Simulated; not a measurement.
System: TaGe2.

```xyz
9
Lattice="4.9032 0.0000 0.0000 -2.4516 4.2463 0.0000 0.0000 0.0000 6.6843" Properties=species:S:1:pos:R:3 pbc="T T T"
Ta    2.4516    0.0000    3.3421
Ta    1.2258    2.1231    5.5702
Ta   -1.2258    2.1231    1.1141
Ge    0.0000    1.3932    3.3421
Ge    3.6967    0.6966    5.5702
Ge    1.2451    3.5497    1.1141
Ge    2.4516    2.8531    3.3421
Ge   -1.2451    3.5497    5.5702
Ge    1.2065    0.6966    1.1141
```

Space group P6₂22; computed without spin polarisation.

Method: DFT LDA, scalar-relativistic, plane waves, PAW.

Q: Predict the valence pseudo-density and electron localisation function between the atoms.

A: Ge–Ge (2.63 Å): the density is about 0.34 e/Å³ at the midpoint; the ELF reaches about 0.50 near the midpoint.
Ta–Ge (2.65 Å): ρ is about 0.38 e/Å³ halfway; the ELF is about 0.40 at the midpoint.
Ta–Ge (2.82 Å): ρ at the midpoint is about 0.31 e/Å³; the ELF is about 0.40 at the midpoint.

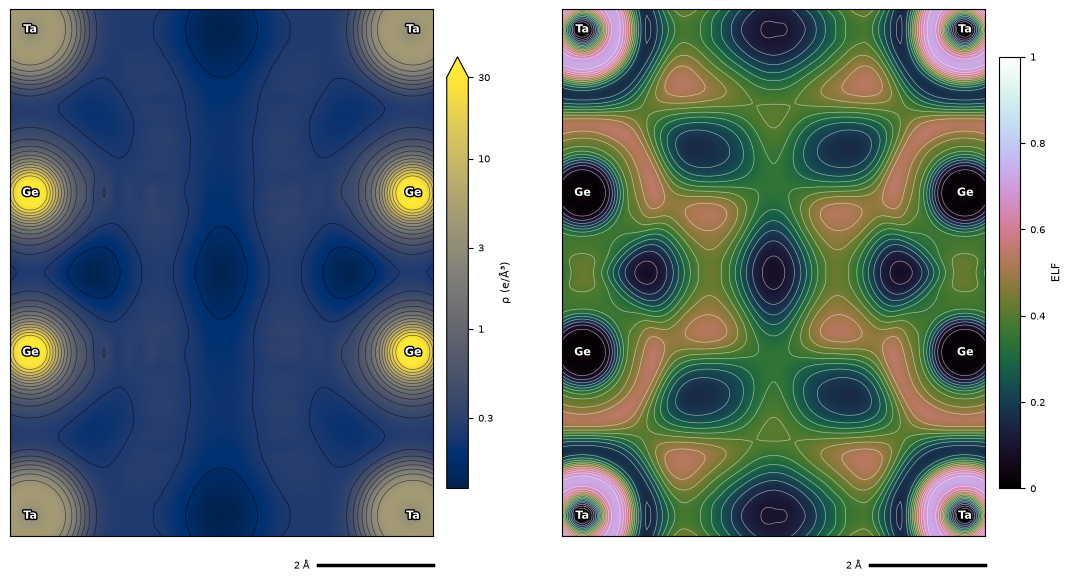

Computed valence pseudo-density and electron localisation function on the (110) plane of the conventional cell, in this order. 

In a PAW calculation such maps are meaningful between the atoms, not at the nuclei.

Time and hardware: a run of the LDA cell relaxation behind this (9 atoms in its input) took 26 s of wall time on 4 threads of AMD EPYC 9R45 (Zen 5), with a peak memory of 0.85 GiB. Command: `dft run input.yaml --threads 4 --pin off --max-ram 10240MiB --backend cpu --events-out ev --progress --plain --runs-dir out`. The host was shared with other jobs. The program was a development build.
